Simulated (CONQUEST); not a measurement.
**LaRu2As2: single-point calculation**

- system: LaRu2As2 (I4/mmm, 10 atoms in the cell)
- method: Kohn-Sham DFT of a periodic cell, PBE, PseudoDojo NC PBE, no spin polarisation (CONQUEST 1.3)

The structure derives from a Materials Project entry.

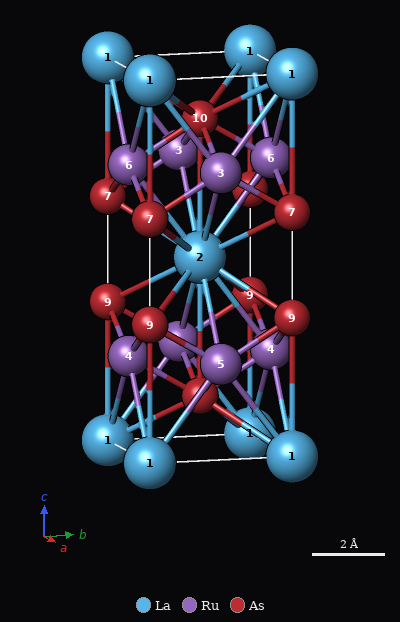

The input geometry (ball-and-stick view of the cell of the calculation, seen slightly off an axis; atoms are numbered from 1 in the order of the input).

Summary:

| quantity | value |
| --- | --- |
| outcome | converged |
| space group (tolerance 0.01 Å) | I4/mmm (139) |
| electrons treated | 146 |
| free energy | −24461.0513 eV |
| Fermi energy | −5.605 eV |
| gap on the k-point mesh | none (metallic) |
| pressure | 6.78 GPa |
| largest force (length of the vector) | 0.855 eV/Å |
| hardware | 1 thread of Intel Xeon (Sapphire Rapids), 16 GiB of memory available, shared host |
| wall time | 4.1 min |
| peak memory | 2.4 GiB |

Notes:

The cell is under a pressure of 6.8 GPa at this level, so it is not at its volume of zero pressure.

Input file:
```
IO.Title LaAs2Ru2
IO.Coordinates coords.dat
IO.FractionalAtomicCoords T
IO.Iprint 2
IO.Iprint_init 1
General.NumberOfSpecies 3
General.PseudopotentialType hamann
AtomMove.TypeOfRun static
AtomMove.FullStress T
Grid.GridCutoff 120
DM.SolutionMethod diagon
Diag.MPMesh T
Diag.GammaCentred T
Diag.MPMeshX 7
Diag.MPMeshY 7
Diag.MPMeshZ 3
Diag.kT 0.00183747
minE.SCTolerance 1e-6
SC.MaxIters 100
IO.AtomChargeOutput T
IO.DumpChargeDensity T
IO.DumpESPot T
%block ChemicalSpeciesLabel
1 138.910 La
2 101.070 Ru
3 74.920 As
%endblock
```

Launched with:
```bash
OMP_NUM_THREADS=1 Conquest
```

Output:
```
Simulation cell dimensions:     7.9003 a0 x     7.9003 a0 x    20.6505 a0

      Atomic coordinates (a0)
         Atom         X         Y         Z  Species
            1    0.0000    0.0000    0.0000        1
            2    3.9502    3.9502   10.3252        1
            3    0.0000    3.9502   15.4879        2
            4    3.9502    0.0000    5.1626        2
            5    0.0000    3.9502    5.1626        2
            6    3.9502    0.0000   15.4879        2
            7    0.0000    0.0000   13.1687        3
            8    3.9502    3.9502    2.8434        3
            9    0.0000    0.0000    7.4818        3
           10    3.9502    3.9502   17.8071        3

         Monkhorst-Pack mesh:   7 x   7 x   3 gamma-centred
        This calculation includes non-local pseudopotentials,
         with a maximum core radius of      9.40181504

    Job title: LaAs2Ru2
    Job to be run: static calculation

    Ground state search:
      Support functions represented with PAO basis
      1:1 PAO to SF mapping
      Non-spin-polarised electrons
      Solving for the K matrix using diagonalisation
      Using Fermi-Dirac smearing

    Integration grid size:     40 x   40 x  108

    Integration grid spacing:  0.198 a0 x 0.198 a0 x 0.191 a0

    Number of species:  3
    --------------------------------------------------------
    |   #  mass (au)  Charge (e)  SF Rad (a0)  NSF  Label  |
    --------------------------------------------------------
    |   1    138.910      11.000        9.678   19  La     |
    |   2    101.070      16.000        8.295   19  Ru     |
    |   3     74.920      15.000        7.308   18  As     |
    --------------------------------------------------------
          SCF tolerance:                 0.00000100
          SCF iterations:               100

    The functional used will be GGA PBE96

           radial cut-off to be used is taken to be max PAO cut-off radius for this species:    9.401815

           greatest ang. mom. for making density from PAOs:  2

           radial cut-off to be used is taken to be max PAO cut-off radius for this species:    7.927485

           greatest ang. mom. for making density from PAOs:  2

           radial cut-off to be used is taken to be max PAO cut-off radius for this species:    6.962356

           greatest ang. mom. for making density from PAOs:  2
    Minimum blocs/proc is     2700. Maximum blocs/proc is     2700
    set_atom_dens: In set_atomic_density, electrons :     146.000000000000
 matrix_size & matrix_size_padH =          186         186

    Screened ion int: energy:    -691.739229608332 Ha

    new_SC_potl: Starting.  Tolerance:  0.10000E-05

    PulayMixSC: Starting Pulay mixing, A_up =  0.500 A_dn =  0.500
    PulayMixSC: Spin non-polarised calculation.
          Harris-Foulkes Energy            :      -898.985164874168959 Ha
          GroundState Energy (E-(1/2)TS)   :      -898.985953943172603 Ha
          Free Energy (E-TS)               :      -898.986743012176248 Ha
          DFT Total Energy                 :      -898.810091021436392 Ha
          Total number of electrons        :       145.999999999997442
    PulayMixSC: Pulay iteration     1 residual:              0.14632E-02
          Harris-Foulkes Energy            :      -899.001881844307036 Ha
          GroundState Energy (E-(1/2)TS)   :      -899.002739038663549 Ha
          Free Energy (E-TS)               :      -899.003596233020062 Ha
          DFT Total Energy                 :      -898.536772292770706 Ha
          Total number of electrons        :       146.000084021321442
    PulayMixSC: Pulay iteration     2 residual:              0.13479E-02
          Harris-Foulkes Energy            :      -898.958659422168921 Ha
          GroundState Energy (E-(1/2)TS)   :      -898.959633789904274 Ha
          Free Energy (E-TS)               :      -898.960608157639513 Ha
          DFT Total Energy                 :      -898.732379277696282 Ha
          Total number of electrons        :       146.000102287407429
    PulayMixSC: Pulay iteration     3 residual:              0.99914E-03
          Harris-Foulkes Energy            :      -898.928500950884427 Ha
          GroundState Energy (E-(1/2)TS)   :      -898.929199267527906 Ha
          Free Energy (E-TS)               :      -898.929897584171272 Ha
          DFT Total Energy                 :      -898.911095880332937 Ha
          Total number of electrons        :       146.000142397378426
    PulayMixSC: Pulay iteration     4 residual:              0.26026E-03
          Harris-Foulkes Energy            :      -898.925686951656189 Ha
          GroundState Energy (E-(1/2)TS)   :      -898.926391856007626 Ha
          Free Energy (E-TS)               :      -898.927096760359063 Ha
          DFT Total Energy                 :      -898.925565959848882 Ha
          Total number of electrons        :       146.000159550010892
    PulayMixSC: Pulay iteration     5 residual:              0.33455E-04
          Harris-Foulkes Energy            :      -898.925616272154230 Ha
          GroundState Energy (E-(1/2)TS)   :      -898.926336569788873 Ha
          Free Energy (E-TS)               :      -898.927056867423403 Ha
          DFT Total Energy                 :      -898.925609343605629 Ha
          Total number of electrons        :       146.000161114670277
    PulayMixSC: Pulay iteration     6 residual:              0.87602E-05
          Harris-Foulkes Energy            :      -898.925623539857725 Ha
          GroundState Energy (E-(1/2)TS)   :      -898.926338890837769 Ha
          Free Energy (E-TS)               :      -898.927054241817814 Ha
          DFT Total Energy                 :      -898.925621885181386 Ha
          Total number of electrons        :       146.000160759737980
    PulayMixSC: Pulay iteration     7 residual:              0.38154E-05
          Harris-Foulkes Energy            :      -898.925621044466766 Ha
          GroundState Energy (E-(1/2)TS)   :      -898.926337373244110 Ha
          Free Energy (E-TS)               :      -898.927053702021340 Ha
          DFT Total Energy                 :      -898.925620977459516 Ha
          Total number of electrons        :       146.000162638551956
    PulayMixSC: Pulay iteration     8 residual:              0.73290E-06
    PulayMixSC: Reached SCF tolerance of  0.73290E-06 after      8 iterations
      | Number of electrons      =       146.000163
      |* band energy as 2Tr[K.H] =      -163.900074825252773 Ha
      |  screened ion-ion energy =      -691.739229608332266 Ha
      |  Ha correction           =         3.918916671963142 Ha
      |  XC correction           =       -47.205253577692609 Ha
      | GS Energy as E-(1/2)TS   =      -898.926337373244110 Ha
      | Free Energy as E-TS      =      -898.927053702021340 Ha
      |* Harris-Foulkes energy   =      -898.925621044466766 Ha
      |* DFT total energy        =      -898.925620977459516 Ha
      |  estimated accuracy      =        -0.000000067007250 Ha

    force: Forces on atoms (Ha/a0)
    force:  Atom   X              Y              Z
    force:     1  -0.0000000000   0.0000000000  -0.0000000059
    force:     2  -0.0000000000   0.0000000000   0.0000000059
    force:     3  -0.0000000000   0.0000000000  -0.0000000000
    force:     4   0.0000000000  -0.0000000000   0.0000000000
    force:     5  -0.0000000000   0.0000000000   0.0000000000
    force:     6   0.0000000000  -0.0000000000  -0.0000000000
    force:     7  -0.0000000000  -0.0000000000  -0.0166305198
    force:     8   0.0000000000   0.0000000000  -0.0166305208
    force:     9  -0.0000000000   0.0000000000   0.0166305208
    force:    10   0.0000000000   0.0000000000   0.0166305198

    force: Maximum force :        0.01663052(Ha/a0) on atom         9 in z direction
    force: Force Residual:        0.01051806 Ha/a0
    force: Total stress:         -7.46706670     0.00000000     0.00000000 GPa
                             0.00000000    -7.46706670     0.00000000
                             0.00000000     0.00000000    -5.41941579
    force: Average pressure:      6.78451640 GPa

    force: Finished force
    get_E_and_F: Change in energy during last step of electronic optimisation:  0.24954E-05

    BIBLIOGRAPHY: Please consider citing the following references in the conquest.bib file

    CONQUEST:         Bowler2002pt, Miyazaki2004, Nakata2020
    Basis:            Bowler2019
    DM:               Bowler:2006xr
    Pseudopotentials: Hamann2013, Bowler2019
    XC functional:    Perdew1996
```

File coords.dat:
```
    7.9003336933     0.0000000000     0.0000000000
    0.0000000000     7.9003336933     0.0000000000
    0.0000000000     0.0000000000    20.6504854004
10
  0.0000000000   0.0000000000   0.0000000000 1 T T T
  0.5000000000   0.5000000000   0.5000000000 1 T T T
  0.0000000000   0.5000000000   0.7500000000 2 T T T
  0.5000000000   0.0000000000   0.2500000000 2 T T T
  0.0000000000   0.5000000000   0.2500000000 2 T T T
  0.5000000000   0.0000000000   0.7500000000 2 T T T
  0.0000000000   0.0000000000   0.6376932900 3 T T T
  0.5000000000   0.5000000000   0.1376932900 3 T T T
  0.0000000000   0.0000000000   0.3623067100 3 T T T
  0.5000000000   0.5000000000   0.8623067100 3 T T T
```

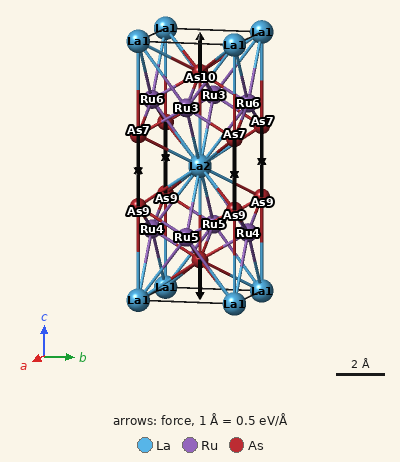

Forces on the atoms as black arrows (ball-and-stick view of the cell of the calculation, seen slightly off an axis; atoms are numbered from 1 in the order of the input). The largest act on all 4 As atoms (0.86 eV/Å). The geometry is not a stationary point of this energy.

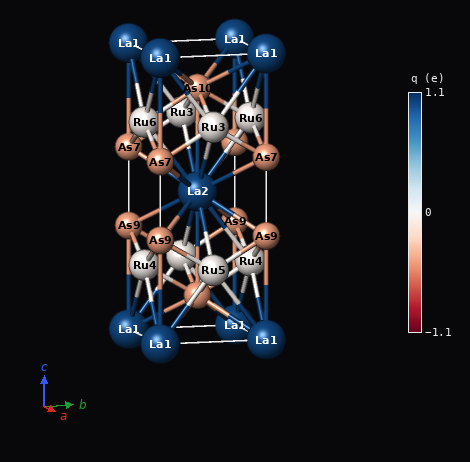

Mulliken charges, as the colour of each atom (ball-and-stick view of the cell of the calculation, seen slightly off an axis; atoms are numbered from 1 in the order of the input). By element: La +1.00, Ru −0.05 and As −0.45 e.
